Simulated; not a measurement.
SnO₂

Input

```
crystal:
  lattice:
    - [3.1779419946, 0.0, 0.0]
    - [-1.5889709973, 2.7521784991, 0.0]
    - [0.0, 0.0, 10.1134263721]
  atoms:
    - { symbol: Sn, position: [-0.0649382444, 0.0, 0.5] }
    - { symbol: Sn, position: [0.0649382444, 0.0, 0.0] }
    - { symbol: O, position: [0.6008064337, 0.3333333333, 0.4003665319] }
    - { symbol: O, position: [0.7325268996, 0.3333333333, 0.0996334681] }
    - { symbol: O, position: [0.2674731004, 0.6666666667, 0.5996334681] }
    - { symbol: O, position: [0.3991935663, 0.6666666667, 0.9003665319] }
basis:
  ecutwfc: 520.0
kpoints:
  mp_grid: { grid: [12, 12, 4] }
hamiltonian:
  xc: pbesol
  pseudopotentials: { kind: paw, paw: { folder: soft_1 } }
  dispersion: d3bj
scf:
  occupations: { method: gaussian, width: 0.05 }
output:
  forces: true
  stress: true
  eigenvalues: true
  write_density: true
  write_potential: true
  elf: true
  volumetric_format: npy
```

Launched as:

```sh
dft run input.yaml --threads 2 --pin off --max-ram 4096MiB --backend cpu --events-out ev --progress --plain --runs-dir out
```

Below, planes, directions and counts refer to the conventional cell (a = 3.18 Å, b = 5.50 Å, c = 10.11 Å, α = 90.00°, β = 90.00°, γ = 90.00°).

Space group C222₁; a point of a scan over the structure, not its minimum; a structure from a database of computed crystals, not necessarily the ambient phase; PAW files of the earlier set (soft_1).

The calculation used DFT PBEsol+D3(BJ), scalar-relativistic, plane waves, PAW.

The density is the valence pseudo-density of a PAW calculation; it isn't the true density close to the nuclei.

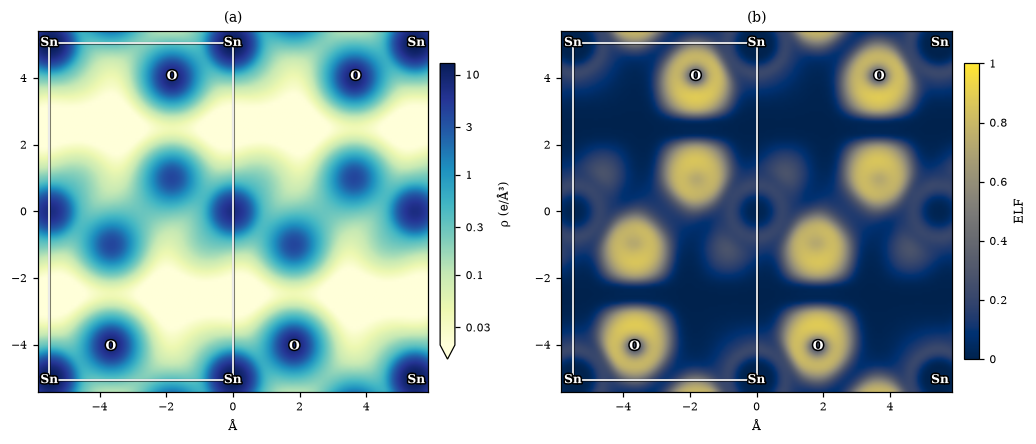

Figure 1. (a) valence pseudo-density; (b) ELF on the (100) plane of the conventional cell.

Question: What do the fields say about this system?

Answer:
- The section cuts through Sn and O sites.
- Atoms just off the plane (Sn, 0.4 Å away and O, 0.4 Å away) can leave unmarked features too.
- Sn–O (2.09 Å): the density is about 0.61 e/Å³ at the midpoint; the ELF peaks at about 0.80 in the valence shell of O, 0.6 Å from its nucleus, and is about 0.30 at the midpoint: no localised pair shows between them.
- Between the atoms the lowest density in this plane is 0.005 e/Å³.
- The ELF also peaks beside O, away from the bonds: lone-pair regions.

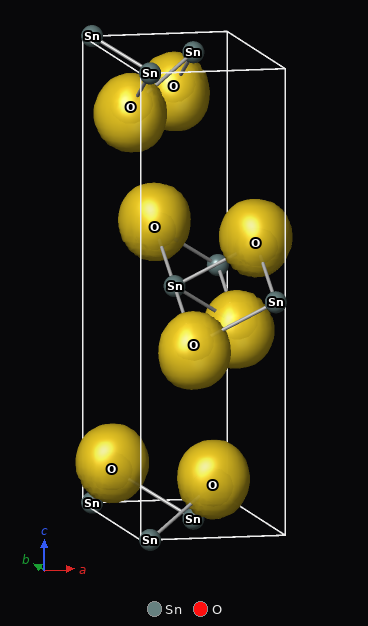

Figure 2. Isosurface of the ELF at 0.75 (yellow), seen slightly off an axis. Only the valence region is drawn (cores and ρ < 0.01 e/Å³ removed). Sticks mark near contacts.

Question: What do the ELF domains correspond to?

Answer: The ELF exceeds this value in eight regions wrapped around O (the valence shell of each), counted in one cell of 12 atoms. Regions shared between cells count once.

Question: Metal or insulator at this level of theory?

Answer: It is gapped, with a Kohn–Sham gap of 2.2 eV on the k-point mesh (the band edges may lie off the mesh, which would make the gap smaller).

Time and hardware: the PBEsol+D3(BJ) single point behind this (6 atoms in its input) took 57 s (wall time) on 2 threads of Arm Neoverse N1, with a peak memory of 0.58 GiB. The host was shared, and the program was a development build.
